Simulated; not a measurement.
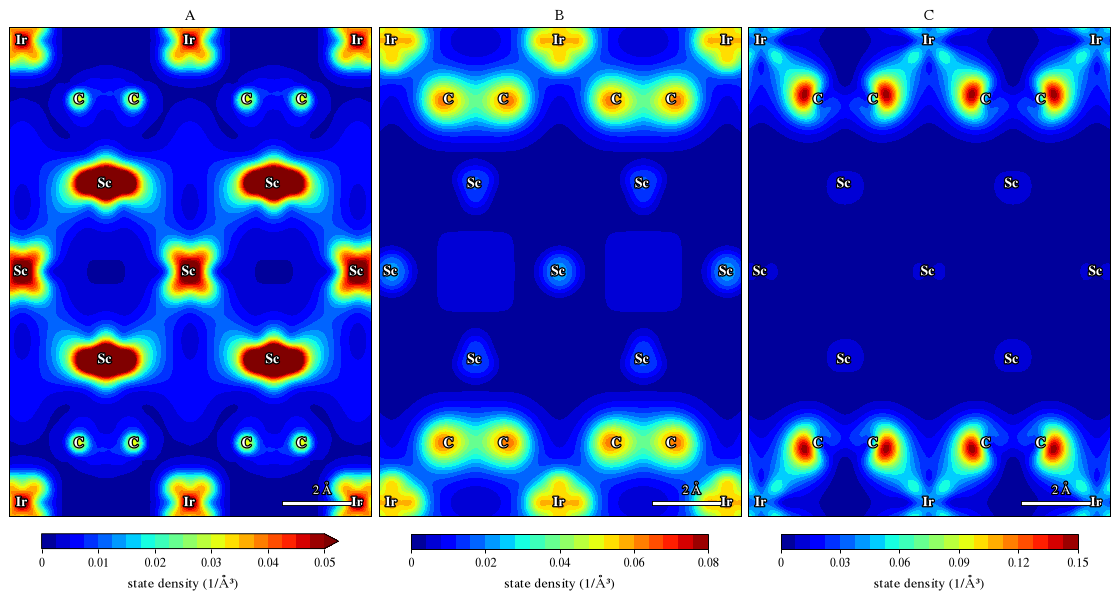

Sc3IrC4: densities of the states in three energy windows, on the (100) plane of the conventional cell.

Space group Immm. Spin-orbit coupling, left out here, splits and shifts the levels of such heavy elements, by tenths of an eV up to several eV. The cell comes from a database of computed structures, not from a measurement.

Method: DFT PBE, scalar-relativistic, plane waves, PAW.

Core electrons are frozen (PAW), so the fields are smoothed inside the atomic spheres.

```
Sc Ir C
1.0
     3.45704    0.00000    0.00000
     0.00000    4.43788    0.00000
     0.00000    0.00000   12.22009
Sc Ir C
6 2 8
Direct
  0.00000 0.00000 0.50000
  0.50000 0.50000 0.00000
  0.50000 0.00000 0.80965
  0.00000 0.50000 0.30965
  0.00000 0.50000 0.69035
  0.50000 0.00000 0.19035
  0.50000 0.50000 0.50000
  0.00000 0.00000 0.00000
  0.00000 0.33661 0.87210
  0.50000 0.83661 0.37210
  0.50000 0.16339 0.62790
  0.00000 0.66339 0.12790
  0.50000 0.83661 0.62790
  0.00000 0.33661 0.12790
  0.00000 0.66339 0.87210
  0.50000 0.16339 0.37210
```

Q: Match the panels to the energy ranges (zero at the Fermi level): −10.1 to −6.7 eV, −6.7 to −3.4 eV and 0.0 to +1.2 eV.

A: Panel A: 0.0 to +1.2 eV, the empty states just over the Fermi level, mainly Sc 3d (60 %), C 2p (25 %) and Ir 5d (15 %).
Panel B: −6.7 to −3.4 eV, the middle third of the occupied valence band, mainly C 2p (50 %), Ir 5d (25 %) and Sc 3d (10 %).
Panel C: −10.1 to −6.7 eV, the lower third of the occupied valence band, mainly C 2s (35 %), C 2p (30 %) and Ir 5d (10 %).
The characters are Löwdin shares on a minimal set of atomic orbitals.

Cost: of two timed runs behind this (inputs of 8 atoms), the shorter took 34 s of wall time and the longer 98 s, on 2 threads of Arm Neoverse N1. Launch command: `dft run input.yaml --threads 2 --pin off --max-ram 4096MiB --backend cpu --events-out ev --progress --plain --runs-dir out`. The hosts were shared, so the times are rough. The program was a development build.
